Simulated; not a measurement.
## Field-gradient calculation, with input and output: Ti2O3 (part 2 of 2)

The same run, continued: Ti2O3 (20 atoms in the cell); DFT, r2SCAN, plane-wave PAW, default files, scalar-relativistic, frozen cores, spin-polarised; cutoff 500 eV, 8×8×4 k-mesh, Fermi–Dirac smearing of 0.05 eV, collinear spins. The structure derives from a Materials Project entry. It belongs to a series of runs on one base structure; here: functional r2SCAN.

Geometry of the input (Å; fractional positions):
```
5.1510  0.0000  0.0000
-2.5755  4.4609  0.0000
0.0000  0.0000  9.4769
Ti 0.3333  0.6667  0.9750
Ti 0.3333  0.6667  0.2500
Ti 0.0000  0.0000  0.0000
Ti 0.0000  0.0000  0.5000
Ti 0.3333  0.6667  0.5250
Ti 0.6667  0.3333  0.7500
Ti 0.6667  0.3333  0.0250
Ti 0.6667  0.3333  0.4750
O  0.0257  0.6744  0.1165
O  0.9743  0.6487  0.6165
O  0.0257  0.3513  0.3835
O  0.9743  0.3256  0.8835
O  0.3256  0.3513  0.1165
O  0.3513  0.3256  0.6165
O  0.3256  0.9743  0.3835
O  0.3513  0.0257  0.8835
O  0.6487  0.6744  0.3835
O  0.6744  0.6487  0.8835
O  0.6487  0.9743  0.1165
O  0.6744  0.0257  0.6165
```

### Output, continued
```
--- PAW observables at the nuclei: V_zz in 10²¹ V/m², potentials from the cell's mean, atoms counted from 1 ---
  atom   1  Ti V_zz =    +0.275967   η = 0.0000   by run symmetry: allowed   C_q = +1.6482 MHz
            electrostatic potential = -2528.227761 V   contact ρ = 56721.884922 e/Å³   contact ρ_s (e/Å³): all electrons -0.376410, valence +0.905771
  atom   2  Ti V_zz =    -7.615049   η = 0.0000   by run symmetry: allowed   C_q = -45.4804 MHz
            electrostatic potential = -2527.936906 V   contact ρ = 56722.103197 e/Å³   contact ρ_s (e/Å³): all electrons +0.248117, valence -0.114426
  atom   3  Ti V_zz =    +1.497568   η = 0.0000   by run symmetry: allowed   C_q = +8.9441 MHz
            electrostatic potential = -2528.441491 V   contact ρ = 56719.667710 e/Å³   contact ρ_s (e/Å³): all electrons -0.795842, valence +1.438877
  atom   4  Ti V_zz =    +1.497568   η = 0.0000   by run symmetry: allowed   C_q = +8.9441 MHz
            electrostatic potential = -2528.441491 V   contact ρ = 56719.667710 e/Å³   contact ρ_s (e/Å³): all electrons -0.795842, valence +1.438877
  atom   5  Ti V_zz =    +0.275967   η = 0.0000   by run symmetry: allowed   C_q = +1.6482 MHz
            electrostatic potential = -2528.227761 V   contact ρ = 56721.884922 e/Å³   contact ρ_s (e/Å³): all electrons -0.376410, valence +0.905771
  atom   6  Ti V_zz =    -7.615049   η = 0.0000   by run symmetry: allowed   C_q = -45.4804 MHz
            electrostatic potential = -2527.936906 V   contact ρ = 56722.103197 e/Å³   contact ρ_s (e/Å³): all electrons +0.248117, valence -0.114426
  atom   7  Ti V_zz =    +0.275967   η = 0.0000   by run symmetry: allowed   C_q = +1.6482 MHz
            electrostatic potential = -2528.227761 V   contact ρ = 56721.884922 e/Å³   contact ρ_s (e/Å³): all electrons -0.376410, valence +0.905771
  atom   8  Ti V_zz =    +0.275967   η = 0.0000   by run symmetry: allowed   C_q = +1.6482 MHz
            electrostatic potential = -2528.227761 V   contact ρ = 56721.884922 e/Å³   contact ρ_s (e/Å³): all electrons -0.376410, valence +0.905771
  atom   9  O  V_zz =    +1.433517   η = 0.6362   by run symmetry: allowed   C_q = -0.8867 MHz
            electrostatic potential = -625.246643 V   contact ρ = 2151.756684 e/Å³   contact ρ_s (e/Å³): all electrons -0.019226, valence -0.028490
  atom  10  O  V_zz =    +1.433517   η = 0.6362   by run symmetry: allowed   C_q = -0.8867 MHz
            electrostatic potential = -625.246643 V   contact ρ = 2151.756684 e/Å³   contact ρ_s (e/Å³): all electrons -0.019226, valence -0.028490
  atom  11  O  V_zz =    +1.433517   η = 0.6362   by run symmetry: allowed   C_q = -0.8867 MHz
            electrostatic potential = -625.246643 V   contact ρ = 2151.756684 e/Å³   contact ρ_s (e/Å³): all electrons -0.019226, valence -0.028490
  atom  12  O  V_zz =    +1.433517   η = 0.6362   by run symmetry: allowed   C_q = -0.8867 MHz
            electrostatic potential = -625.246643 V   contact ρ = 2151.756684 e/Å³   contact ρ_s (e/Å³): all electrons -0.019226, valence -0.028490
  atom  13  O  V_zz =    +1.433517   η = 0.6362   by run symmetry: allowed   C_q = -0.8867 MHz
            electrostatic potential = -625.246643 V   contact ρ = 2151.756684 e/Å³   contact ρ_s (e/Å³): all electrons -0.019226, valence -0.028490
  atom  14  O  V_zz =    +1.433517   η = 0.6362   by run symmetry: allowed   C_q = -0.8867 MHz
            electrostatic potential = -625.246643 V   contact ρ = 2151.756684 e/Å³   contact ρ_s (e/Å³): all electrons -0.019226, valence -0.028490
  atom  15  O  V_zz =    +1.433517   η = 0.6362   by run symmetry: allowed   C_q = -0.8867 MHz
            electrostatic potential = -625.246643 V   contact ρ = 2151.756684 e/Å³   contact ρ_s (e/Å³): all electrons -0.019226, valence -0.028490
  atom  16  O  V_zz =    +1.433517   η = 0.6362   by run symmetry: allowed   C_q = -0.8867 MHz
            electrostatic potential = -625.246643 V   contact ρ = 2151.756684 e/Å³   contact ρ_s (e/Å³): all electrons -0.019226, valence -0.028490
  atom  17  O  V_zz =    +1.433517   η = 0.6362   by run symmetry: allowed   C_q = -0.8867 MHz
            electrostatic potential = -625.246643 V   contact ρ = 2151.756684 e/Å³   contact ρ_s (e/Å³): all electrons -0.019226, valence -0.028490
  atom  18  O  V_zz =    +1.433517   η = 0.6362   by run symmetry: allowed   C_q = -0.8867 MHz
            electrostatic potential = -625.246643 V   contact ρ = 2151.756684 e/Å³   contact ρ_s (e/Å³): all electrons -0.019226, valence -0.028490
  atom  19  O  V_zz =    +1.433517   η = 0.6362   by run symmetry: allowed   C_q = -0.8867 MHz
            electrostatic potential = -625.246643 V   contact ρ = 2151.756684 e/Å³   contact ρ_s (e/Å³): all electrons -0.019226, valence -0.028490
  atom  20  O  V_zz =    +1.433517   η = 0.6362   by run symmetry: allowed   C_q = -0.8867 MHz
            electrostatic potential = -625.246643 V   contact ρ = 2151.756684 e/Å³   contact ρ_s (e/Å³): all electrons -0.019226, valence -0.028490
--- Band table (eV; the first three rows and the last of 70) ---
  k-point 0 ↑: bands = ["-48.5123", "-48.5007", "-48.4539", "-48.4416", "-48.3623", "-48.3609", "-48.2586", "-48.2577", "-23.9628", "-23.9628", "-23.9391", "-23.9327", "-23.9327", "-23.8815", "-23.8815", "-23.8680", "-23.8680", "-23.7994", "-23.7415", "-23.6678", "-23.6678", "-23.6495", "-23.6495", "-23.6100", "-23.5756", "-23.5595", "-23.5212", "-23.5212", "-23.5206", "-23.5206", "-23.0111", "-22.9761", "-9.7024", "-9.2696", "-8.6376", "-8.5536", "-8.5536", "-8.5466", "-8.5466", "-8.3612", "-8.3612", "-8.3565", "-8.3565", "-8.1415", "4.1094", "4.8539", "4.8539", "4.8938", "4.8938", "5.0063", "5.2290", "5.2290", "5.3225", "5.3225", "5.3556", "5.4082", "5.6291", "5.6291", "5.9209", "6.0508", "6.0508", "6.1856", "6.1856", "6.2497", "6.3979", "6.4955", "6.4955", "6.5524", "6.5524", "6.7666", "6.8392", "6.8392", "7.1282", "7.4278", "7.6338", "8.2415", "8.2415", "8.3119", "8.3513", "8.3513", "11.9257", "12.2069", "12.2069", "12.3014", "12.3014", "12.4740", "12.8233", "12.8233", "12.9562", "12.9562", "13.0831", "13.1694", "13.1954", "13.1954", "13.2201", "13.3210", "13.4097", "13.4097", "13.5828", "13.5828", "13.7353", "13.7353", "14.3514", "14.8647", "14.8647", "15.0399", "15.6184", "15.6184"]
  k-point 1 ↑: bands = ["-48.5109", "-48.5027", "-48.4517", "-48.4431", "-48.3621", "-48.3611", "-48.2585", "-48.2578", "-23.9592", "-23.9592", "-23.9382", "-23.9382", "-23.9268", "-23.8785", "-23.8785", "-23.8693", "-23.8693", "-23.8402", "-23.7029", "-23.6650", "-23.6650", "-23.6521", "-23.6521", "-23.6235", "-23.5705", "-23.5605", "-23.5211", "-23.5211", "-23.5207", "-23.5207", "-23.0063", "-22.9816", "-9.6571", "-9.3655", "-8.5526", "-8.5526", "-8.5476", "-8.5476", "-8.5326", "-8.3605", "-8.3605", "-8.3571", "-8.3571", "-8.1963", "4.2274", "4.8440", "4.8440", "4.8776", "4.8776", "5.0112", "5.0897", "5.2516", "5.2516", "5.3581", "5.3863", "5.3863", "5.6091", "5.6091", "5.9088", "5.9193", "5.9193", "6.1218", "6.2697", "6.2697", "6.4616", "6.4616", "6.6158", "6.6158", "6.7938", "6.8175", "6.8175", "6.8696", "7.2199", "7.4004", "7.5811", "8.1016", "8.2566", "8.2566", "8.3352", "8.3352", "12.0432", "12.2166", "12.2166", "12.2818", "12.2818", "12.4649", "12.8427", "12.8427", "12.9472", "12.9472", "13.0500", "13.0963", "13.1676", "13.2097", "13.2097", "13.2459", "13.4110", "13.4110", "13.5687", "13.5687", "13.7169", "13.7169", "14.5677", "14.9621", "14.9621", "15.0187", "15.4808", "15.4808"]
  k-point 2 ↑: bands = ["-48.5071", "-48.5071", "-48.4471", "-48.4471", "-48.3616", "-48.3616", "-48.2581", "-48.2581", "-23.9495", "-23.9495", "-23.9495", "-23.9495", "-23.8916", "-23.8916", "-23.8732", "-23.8732", "-23.8732", "-23.8732", "-23.6585", "-23.6585", "-23.6585", "-23.6585", "-23.6563", "-23.6563", "-23.5640", "-23.5640", "-23.5209", "-23.5209", "-23.5209", "-23.5209", "-22.9943", "-22.9943", "-9.5316", "-9.5316", "-8.5501", "-8.5501", "-8.5501", "-8.5501", "-8.3587", "-8.3587", "-8.3587", "-8.3587", "-8.3443", "-8.3443", "4.5601", "4.5601", "4.8482", "4.8482", "4.8482", "4.8482", "5.2136", "5.2136", "5.3468", "5.3468", "5.3468", "5.3468", "5.7202", "5.7202", "5.7202", "5.7202", "5.9752", "5.9752", "6.3746", "6.3746", "6.3746", "6.3746", "6.7369", "6.7369", "6.7369", "6.7369", "7.0281", "7.0281", "7.4518", "7.4518", "7.5971", "7.5971", "8.2954", "8.2954", "8.2954", "8.2954", "12.2445", "12.2445", "12.2445", "12.2445", "12.3062", "12.3062", "12.8956", "12.8956", "12.8956", "12.8956", "12.9794", "12.9794", "13.2015", "13.2015", "13.3052", "13.3052", "13.3052", "13.3052", "13.6441", "13.6441", "13.6441", "13.6441", "14.8735", "14.8735", "15.2040", "15.2040", "15.2040", "15.2040"]
  k-point 34 ↓: bands = ["-48.4041", "-48.4040", "-47.8167", "-47.8136", "-47.8088", "-47.8060", "-47.2620", "-47.2620", "-23.7590", "-23.7535", "-23.7322", "-23.7181", "-23.7155", "-23.7129", "-23.3477", "-23.3264", "-23.2484", "-23.2426", "-23.1990", "-23.1874", "-23.0199", "-23.0188", "-22.9703", "-22.9594", "-22.7832", "-22.7806", "-22.5366", "-22.5364", "-22.5199", "-22.5199", "-22.4698", "-22.4693", "-8.9521", "-8.9282", "-8.7848", "-8.7270", "-8.7223", "-8.6810", "-8.5201", "-8.5068", "-8.4193", "-8.3710", "-8.3262", "-8.3089", "4.5141", "4.6382", "4.6686", "4.7130", "4.8720", "4.8733", "5.1545", "5.2762", "5.2886", "5.4991", "5.5327", "5.6970", "5.7531", "5.8827", "5.9886", "6.1210", "6.1654", "6.2032", "6.4638", "6.5410", "6.5910", "6.7211", "6.8494", "6.8584", "6.9671", "7.0518", "7.1857", "7.3562", "7.4909", "7.5340", "7.5976", "7.6430", "7.6932", "7.7123", "7.9061", "8.0087", "11.6749", "11.6869", "12.8066", "12.9121", "13.0139", "13.0705", "13.2193", "13.3317", "13.3726", "13.4108", "13.7947", "13.8557", "14.1330", "14.1832", "14.2587", "14.2665", "14.4697", "14.4731", "14.7836", "14.7994", "14.8614", "14.9235", "14.9915", "15.0024", "15.5081", "15.5913", "15.6108", "15.6913"]
--- Löwdin populations: 20 sites ---
  site symbol       q [e]    m [muB]
     0     Ti     10.8303     0.5713
     1     Ti     10.7280    -0.1327
     2     Ti     10.8196     1.0074
     3     Ti     10.8196     1.0074
     4     Ti     10.8303     0.5713
     5     Ti     10.7280    -0.1327
     6     Ti     10.8303     0.5713
     7     Ti     10.8303     0.5713
     8      O      6.7471    -0.0059
     9      O      6.7471    -0.0059
    10      O      6.7471    -0.0059
    11      O      6.7471    -0.0059
    12      O      6.7471    -0.0059
    13      O      6.7471    -0.0059
    14      O      6.7471    -0.0059
    15      O      6.7471    -0.0059
    16      O      6.7471    -0.0059
    17      O      6.7471    -0.0059
    18      O      6.7471    -0.0059
    19      O      6.7471    -0.0059
  spilling = 0.003682 (of n_electrons = 168.000000)
```

### File populations.tsv
```
# site	symbol	l	j	q_up	q_dn
# orbitals = lowdin
# n_electrons = 168.000000
# spilling = 0.003682
0	Ti	0_3S	-	0.958229	0.958416
0	Ti	0_4S	-	0.220309	0.212875
0	Ti	1_3P	-	2.994479	2.994450
0	Ti	2_3D	-	1.527819	0.963751
1	Ti	0_3S	-	0.962499	0.962218
1	Ti	0_4S	-	0.216724	0.214733
1	Ti	1_3P	-	2.994203	2.993679
1	Ti	2_3D	-	1.124189	1.259731
2	Ti	0_3S	-	0.964667	0.964691
2	Ti	0_4S	-	0.216275	0.205184
2	Ti	1_3P	-	2.995295	2.995172
2	Ti	2_3D	-	1.737293	0.741070
3	Ti	0_3S	-	0.964667	0.964691
3	Ti	0_4S	-	0.216275	0.205184
3	Ti	1_3P	-	2.995295	2.995172
3	Ti	2_3D	-	1.737293	0.741070
4	Ti	0_3S	-	0.958229	0.958416
4	Ti	0_4S	-	0.220309	0.212875
4	Ti	1_3P	-	2.994479	2.994450
4	Ti	2_3D	-	1.527819	0.963751
5	Ti	0_3S	-	0.962499	0.962218
5	Ti	0_4S	-	0.216724	0.214733
5	Ti	1_3P	-	2.994203	2.993679
5	Ti	2_3D	-	1.124189	1.259731
6	Ti	0_3S	-	0.958229	0.958416
6	Ti	0_4S	-	0.220309	0.212875
6	Ti	1_3P	-	2.994479	2.994450
6	Ti	2_3D	-	1.527819	0.963751
7	Ti	0_3S	-	0.958229	0.958416
7	Ti	0_4S	-	0.220309	0.212875
7	Ti	1_3P	-	2.994479	2.994450
7	Ti	2_3D	-	1.527819	0.963751
8	O	0_2S	-	0.877026	0.876741
8	O	1_2P	-	2.493578	2.499733
9	O	0_2S	-	0.877026	0.876741
9	O	1_2P	-	2.493578	2.499733
10	O	0_2S	-	0.877026	0.876741
10	O	1_2P	-	2.493578	2.499733
11	O	0_2S	-	0.877026	0.876741
11	O	1_2P	-	2.493578	2.499733
12	O	0_2S	-	0.877026	0.876741
12	O	1_2P	-	2.493578	2.499733
13	O	0_2S	-	0.877026	0.876741
13	O	1_2P	-	2.493578	2.499733
14	O	0_2S	-	0.877026	0.876741
14	O	1_2P	-	2.493578	2.499733
15	O	0_2S	-	0.877026	0.876741
15	O	1_2P	-	2.493578	2.499733
16	O	0_2S	-	0.877026	0.876741
16	O	1_2P	-	2.493578	2.499733
17	O	0_2S	-	0.877026	0.876741
17	O	1_2P	-	2.493578	2.499733
18	O	0_2S	-	0.877026	0.876741
18	O	1_2P	-	2.493578	2.499733
19	O	0_2S	-	0.877026	0.876741
19	O	1_2P	-	2.493578	2.499733
```

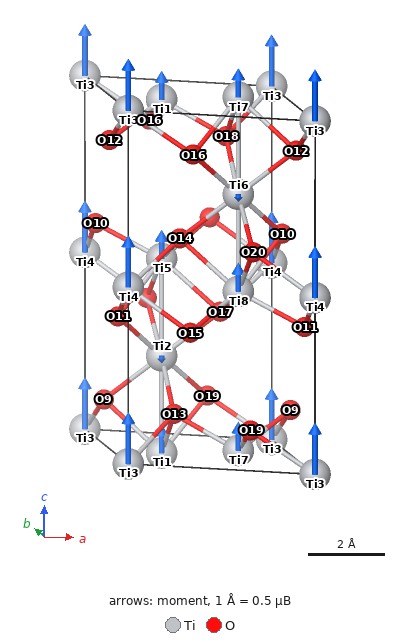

Fig. 1: Magnetic moments of the sites as blue arrows (ball-and-stick view of the cell of the calculation, seen slightly off an axis; atoms are numbered from 1 in the order of the input); small moments hardly show. The run is collinear, so the axis drawn is arbitrary. Site moments: Ti3, Ti4 (0.70 μB); Ti1, Ti5, Ti7, Ti8 (0.39 μB); Ti2, Ti6 (−0.10 μB). They are counted near the atoms and needn't add up to the moment of the cell.

### Results in brief

| quantity | value |
| --- | --- |
| outcome | converged |
| space group (tolerance 0.01 Å) | P-31c (163) |
| electrons treated | 168 |
| free energy | −26888.5126 eV |
| Fermi energy | 12.547 eV |
| net moment of the cell | 4.00 μB |
| integrated absolute moment | 4.88 μB |
| pressure | −1.31 GPa |
| field gradient V_zz (10²¹ V/m²) | Ti 0.28, Ti −7.62, Ti 1.50, Ti 1.50, Ti 0.28, Ti −7.62, Ti 0.28, Ti 0.28 (the first 8 of 20 sites) |
| largest force (length of the vector), held atoms and coordinates included | 0.073 eV/Å |
| wall time | 12 min |
| peak memory | 2.2 GiB |

### Remarks

Warnings of the run: no lower state was ruled out.

Hardware: one thread of Intel Xeon Platinum 8259CL (Skylake/Cascade Lake). The host was shared with other jobs. The program was a development build.
